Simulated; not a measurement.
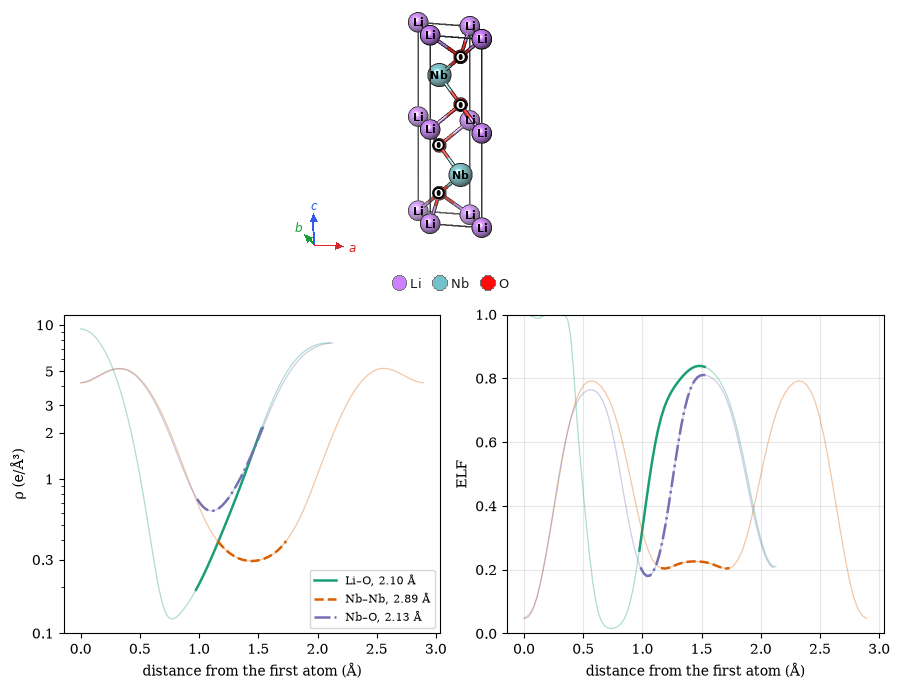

LiNbO2. Valence electron density and ELF along straight lines between neighbouring atoms. Thin, pale parts lie inside the atomic spheres. The structure is drawn too.

Space group P6₃/mmc (the run itself found P1); a cell that goes back to a database of computed crystals (as listed there, or changed since), not necessarily the ambient phase; started from the database structure prototype, which need not be the ambient phase; changed on purpose from its base cell (shaken).

Computed with an electronic-structure code, DFT, PBEsol, plane waves, PAW.

In a PAW calculation such maps are meaningful between the atoms, not at the nuclei.

Compare the contacts.

Answer. Li–O (2.10 Å): ρ is about 0.25 e/Å³ halfway; the ELF peaks at about 0.85 in the valence shell of O, 0.6 Å from its nucleus, and falls to about 0 next to Li: a largely ionic contact.
Nb–Nb (2.89 Å): ρ at the midpoint is about 0.29 e/Å³; the ELF is about 0.25 at the midpoint: no localised pair shows between them.
Nb–O (2.13 Å): ρ at the midpoint is about 0.63 e/Å³; the ELF peaks at about 0.80 in the valence shell of O, 0.6 Å from its nucleus, and drops to about 0.20 between the two atoms: no shared electron pair shows on this line.

Time and hardware: the PBEsol relaxation behind this (8 atoms in its input) took 40 s of wall time on 4 threads of Arm Neoverse V2, with a peak memory of 0.5 GiB. Launch command: `dft run input.yaml --threads 4 --pin off --max-ram 4608MiB --backend cpu --events-out ev --progress --plain --runs-dir out`. The host was shared with other jobs. The program was a development build.
